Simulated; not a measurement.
**Run report: Sn17S16, single-point calculation**

Sn17S16 (defect cell, 33 atoms in the cell), computed with DFT, PBE, plane waves, PAW, no spin polarisation.

The structure derives from a Materials Project entry. The run did not end well. Figures and captions count atoms from 1; the log counts them from 0 in places.

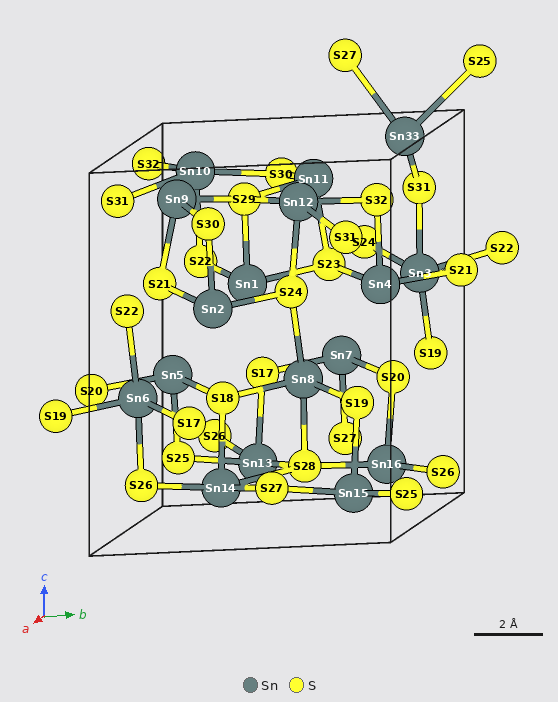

*The structure as given in the input (ball-and-stick view of the cell of the calculation, seen slightly off an axis; bonded neighbours outside the cell are drawn too; atoms are numbered from 1 in the order of the input). An atom can appear more than once, as a periodic image.*

## What the run reported

```json
{"quantity": "outcome", "value": "not converged"}
{"quantity": "hardware", "value": "4 threads of Arm Neoverse V1, 24 GiB of memory available, shared host"}
{"quantity": "wall time", "value": "23 s (CPU time 91 s)"}
{"quantity": "peak memory", "value": "3.4 GiB"}
```

The input was spoiled on purpose: too few SCF iterations. The cap is below what the field needs. The run did not converge: “did not converge after 3 iterations: dr2 = 1.06e-3 (threshold 1.00e-7), under the density mixer `msr1`, which `scf.mixing.algorithm: auto` chose by the deck's other keys (type `scf.mixing.algorithm: msr1` to keep it) …” Its last values are not results.

## The input
```yaml
crystal:
  lattice:
    - [0.0, 0.0, 8.9131338925]
    - [0.0, -8.0445141015, -4.4565669463]
    - [11.4474430525, 0.0, 0.0]
  atoms:
    - { symbol: Sn, position: [0.3670770819, 0.3709480617, 0.6156607524] }
    - { symbol: Sn, position: [0.8711290202, 0.3790519383, 0.6156607524] }
    - { symbol: Sn, position: [0.0895773562, 0.875, 0.5896148827] }
    - { symbol: Sn, position: [0.6259130527, 0.875, 0.6293884137] }
    - { symbol: Sn, position: [0.3770922233, 0.125489988, 0.3882831451] }
    - { symbol: Sn, position: [0.8785666402, 0.131920659, 0.3914102583] }
    - { symbol: Sn, position: [0.1266022353, 0.624510012, 0.3882831451] }
    - { symbol: Sn, position: [0.6216459813, 0.618079341, 0.3914102583] }
    - { symbol: Sn, position: [0.5700785081, 0.1861990371, 0.8694560499] }
    - { symbol: Sn, position: [1.0079730135, 0.1111563634, 0.8727553293] }
    - { symbol: Sn, position: [0.258879471, 0.5638009629, 0.8694560499] }
    - { symbol: Sn, position: [0.77181665, 0.6388436366, 0.8727553293] }
    - { symbol: Sn, position: [0.2437271688, 0.3751105105, 0.1318555617] }
    - { symbol: Sn, position: [0.7436166584, 0.3748894895, 0.1318555617] }
    - { symbol: Sn, position: [-0.0068528318, 0.875, 0.1325218326] }
    - { symbol: Sn, position: [0.5415147835, 0.875, 0.1493845962] }
    - { symbol: S, position: [0.2017436481, 0.380783316, 0.3597398967] }
    - { symbol: S, position: [0.6959603321, 0.369216684, 0.3597398967] }
    - { symbol: S, position: [0.9404413579, 0.875, 0.3619264642] }
    - { symbol: S, position: [0.452828235, 0.875, 0.3657507909] }
    - { symbol: S, position: [0.5512162239, 0.1245657352, 0.6487765428] }
    - { symbol: S, position: [0.035050423, 0.1349005338, 0.6394017923] }
    - { symbol: S, position: [0.3016504887, 0.6254342648, 0.6487765428] }
    - { symbol: S, position: [0.7751498892, 0.6150994662, 0.6394017923] }
    - { symbol: S, position: [0.3160415363, 0.1291293942, 0.1635401759] }
    - { symbol: S, position: [0.8456709118, 0.1360230626, 0.1595715159] }
    - { symbol: S, position: [0.0619121422, 0.6208706058, 0.1635401759] }
    - { symbol: S, position: [0.5846478492, 0.6139769374, 0.1595715159] }
    - { symbol: S, position: [0.4220672359, 0.3741934895, 0.843940436] }
    - { symbol: S, position: [0.9228737464, 0.3758065105, 0.843940436] }
    - { symbol: S, position: [0.0977572013, 0.875, 0.8140416417] }
    - { symbol: S, position: [0.6752362631, 0.875, 0.8571513359] }
    - { symbol: Sn, position: [0.2938955035, 0.875, -0.0268962038] }
  host:
    lattice:
      - [11.4474430525, 0.0, 0.0]
      - [0.0, 4.0222570507, 0.0]
      - [0.0, 0.0, 4.4565669463]
    atoms:
      - { symbol: Sn, position: [0.6215252354, 0.25, 0.369495158] }
      - { symbol: Sn, position: [0.3784747646, 0.75, 0.630504842] }
      - { symbol: Sn, position: [0.8784747646, 0.75, 0.869495158] }
      - { symbol: Sn, position: [0.1215252354, 0.25, 0.130504842] }
      - { symbol: S, position: [0.3498526925, 0.25, 0.0226094816] }
      - { symbol: S, position: [0.6501473075, 0.75, 0.9773905184] }
      - { symbol: S, position: [0.1501473075, 0.75, 0.5226094816] }
      - { symbol: S, position: [0.8498526925, 0.25, 0.4773905184] }
basis:
  ecutwfc: 420
  xc_grid: 2
kpoints:
  mp_grid: { grid: [2, 2, 2], shift: [0.0, 0.0, 0.0] }
hamiltonian:
  xc: pbe
scf:
  occupations: { method: gaussian, width: 0.01 }
  max_iter: 3
output:
  forces: true
  eigenvalues: true
```

Command:
```bash
dft run input.yaml --threads 4 --pin off --max-ram 10240MiB --backend cpu --events-out ev --progress --plain --runs-dir out
```

## Output
```
Engine: dft, aarch64-unknown-linux-gnu
Pseudopotentials: kind: paw
Pseudopotential: Sn, paw, valence charge 14, recommended cutoff 420 eV (normal), Sn.paw
Pseudopotential: S, paw, valence charge 6, recommended cutoff 420 eV (normal), S.paw
Functional definition: PBE
  parameter kappa = 0.804
  parameter beta = 0.06672455060314922
  exchange = pbe_x(kappa = kappa, mu = beta*pi^2/3)
  correlation = pbe_c(beta = beta)
Crystal: 33 atoms, lattice volume = 820.803 Å³
Basis set: ecut = 420 eV, 16007 PW (Γ), exchange–correlation on 120×128×160 points (8 copies of the dense FFT grid, shifted against one another)
Bands: 201, of which v1, the nominal top of the filled ones, is band 167 counted from 1 (166 counted from 0)
Symmetry: 2 space group operations
Space group: Cm (ITA 8), of the structure as read, at distance tolerance 9.4e-5 Å
k-points: 6 of 8
Non-local potential: Sn, projectors of the file, l = 0: 2, l = 1: 2, l = 2: 2, l = 3: 2
Non-local potential: S, projectors of the file, l = 0: 2, l = 1: 2, l = 2: 2
PAW form: soft (Blöchl's): semilocal exchange-correlation on the pseudo side does not see the compensation charge
PAW one-centre angular grid: Sn, 590 points (default); XC on 64 Gauss nodes
PAW one-centre angular grid: S, 110 points (default); XC on 64 Gauss nodes
Initial density: superposition of atomic densities (neutral atoms: chi_scale 0, normalization atom), corrected by the library's trained network
Initial wavefunctions: pseudopotential atomic-orbital guess
Functional: x = pbe(κ = 0.804, μ = 0.2195149727645171), c = pbe(β = 0.06672455060314922)
SCF iter   1: F=—  HF=-116856.509218 eV  |F-HF|=—  |Δ(HF+E_count)|=         —  Δρ=2.22e-3  dr2=1.44e-1  ethr=1.77e-3  ⟨swp⟩=8.0  Hψ=12483  notcnv=0
preconditioner: auto → Resta (q_TF=auto, 2.349 Å⁻¹)  ε∞=3.1  [insulator: Δε(μ)=0.079 eV  Ē_g=16.291 eV  σ=0.010 eV  W_gap=0.50  n_scr=192 (ndim 8)  ℏωp=23.7 eV  f_vac=0.000  D(μ)=28.21/eV (n_scr^D=224)  ε∞_Penn≈3.1]
SCF iter   2: F=—  HF=-116856.488813 eV  |F-HF|=—  |Δ(HF+E_count)|=   2.04e-2  Δρ=1.07e-3  dr2=1.85e-2  ethr=4.33e-5  ⟨swp⟩=6.7  Hψ=6787  notcnv=0
SCF iter   3: F=—  HF=-116856.487687 eV  |F-HF|=—  |Δ(HF+E_count)|=   1.13e-3  Δρ=3.14e-4  dr2=1.06e-3  ethr=5.55e-6  ⟨swp⟩=5.3  Hψ=6320  notcnv=0
Error: did not converge after 3 iterations: dr2 = 1.06e-3 (threshold 1.00e-7), under the density mixer `msr1`, which `scf.mixing.algorithm: auto` chose by the deck's other keys (type `scf.mixing.algorithm: msr1` to keep it); raise `scf.max_iter`, which need not help a stalled SCF, or adjust the mixing (`scf.mixing`) or, under a smearing, its width (`scf.occupations.width`, in either direction: another width is another result); this SCF holds its density and magnetisation to the symmetry operations that it keeps, and cannot end on a state that breaks one of them: if the state sought breaks one, re-run with `crystal.symmetry.detect: false`, without `crystal.symmetry.time_reversal: true`, on a non-collinear deck whose state breaks time reversal, with `crystal.symmetry.time_reversal: false` beside it (there exact exchange or a DFT+U term alone can polarise the run; a magnetic state wants starting moments), where the deck allows it (that run may end on another state, and need not converge either); this run sums exchange and correlation on more points than the dense box has (`basis.xc_grid`), where a deck that converges on the dense box may not converge: try another level (where the key is left out runs that use forces, runs that use the stress, dielectric runs by a finite field, finite-displacement phonons, runs of phonons.displacement_patterns under a GGA or a meta-GGA, phonons by method: dfpt, dielectric runs by the response, runs on support functions, runs on PAW files under a meta-GGA or a hybrid on one, runs at kind: all_electron or under a hybrid on a GGA, runs under a text's formulas of a gradient, and runs on PAW files that evaluate rPW86 or Becke's exchange or LYP's correlation can take a finer level, which can go by the root key accuracy; a number is taken as typed), or, where it is served, `1`, the dense box, on which forces and the stress change with where the atoms sit on the grid; a lower level also moves a field's Born charges, by the response (dielectric, § Limitations, in the input reference) or by a finite field; under a meta-GGA, try another mixer (`scf.mixing.algorithm: anderson` or `broyden`); mind that the stability of the state on which such a run converges can go unchecked at the default of `scf.lower_state_search`; see `basis.xc_grid`, Limitations — the other mixer that `auto` picks from is left to try (`scf.mixing.algorithm: broyden`); it can need more iterations, either can converge an SCF that the other leaves open, and the two can end on different states; the input reference at `scf.mixing.algorithm` says more, and from which start to try it
```
